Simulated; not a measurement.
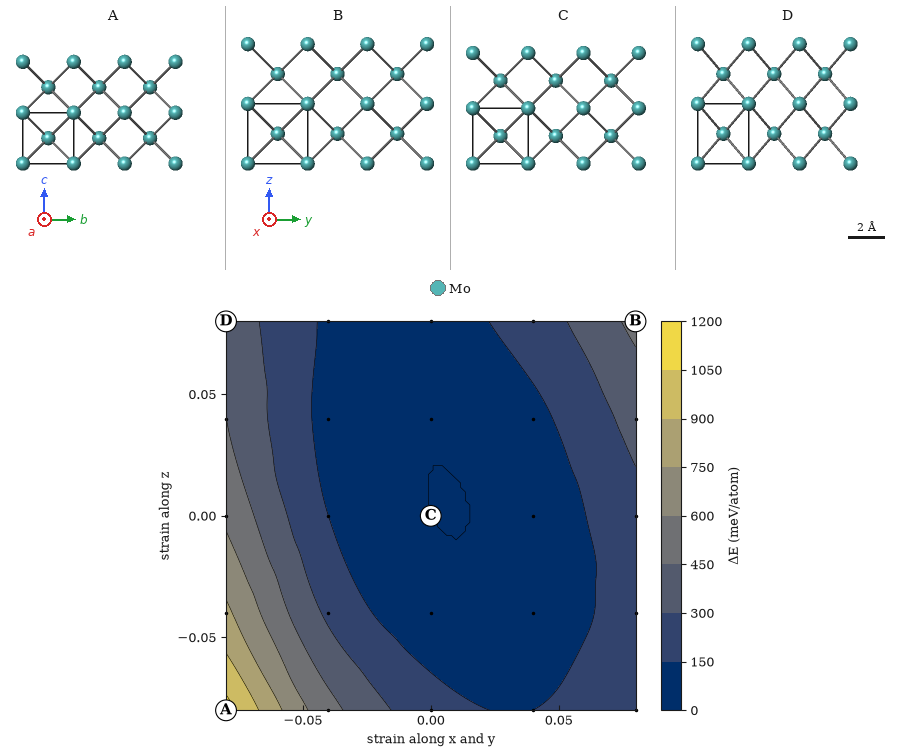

Solid Mo (Im-3m): the cell is strained equally along x and y and separately along z, with the atoms kept at their fractional coordinates. x, y and z are the Cartesian axes of the input. The map is interpolated between the computed points (dots). The lettered frames are marked on it. A ball-and-stick model of the conventional cell (2 times the calculation's cell), repeated 3 × 3 × 2 with one cell outlined, seen along the a axis. Lengths and directions refer to the drawn axes.

All numbers below come from an electronic-structure code, DFT PBE, scalar-relativistic, plane waves, PAW. Settings: plane-wave cutoff 420 eV; k-point mesh 22 × 22 × 22; occupations gaussian; smearing width 0.15 eV; no spin polarisation. Energies (free energies at the smearing named) are counted from the cell as listed in its source, which wasn't relaxed.

Q: Describe the energy landscape.

A: In pairs of (strain along x and y; strain along z): the lowest computed point lies at (0.000, 0.000) (0 meV/atom), the highest at (−0.080, −0.080) (1106 meV/atom). The valley is tilted: raising the in-plane strain is made harder by raising the strain along z. Over the ranges scanned the energy rises more along the first axis, the in-plane strain. The pressure runs from −34.8 GPa at (0.080, 0.080) to 120.1 GPa at (−0.080, −0.080). The frames lie at A (−0.080, −0.080): 1106 meV/atom, B (0.080, 0.080): 488 meV/atom, C (0.000, 0.000): 0 meV/atom, D (−0.080, 0.080): 391 meV/atom.

Timing: 25 of the runs behind this (PBE single point) needed 1.7 to 13 s of wall time each (median 6.5 s), on one thread of AMD EPYC 9R45 (Zen 5) or Intel Xeon Platinum 8259CL (Skylake/Cascade Lake). Launch command: `dft run input.yaml --threads 1 --pin off --max-ram 2560MiB --backend cpu --events-out ev --progress --plain --runs-dir out`. The hosts were shared, and the program was a development build.
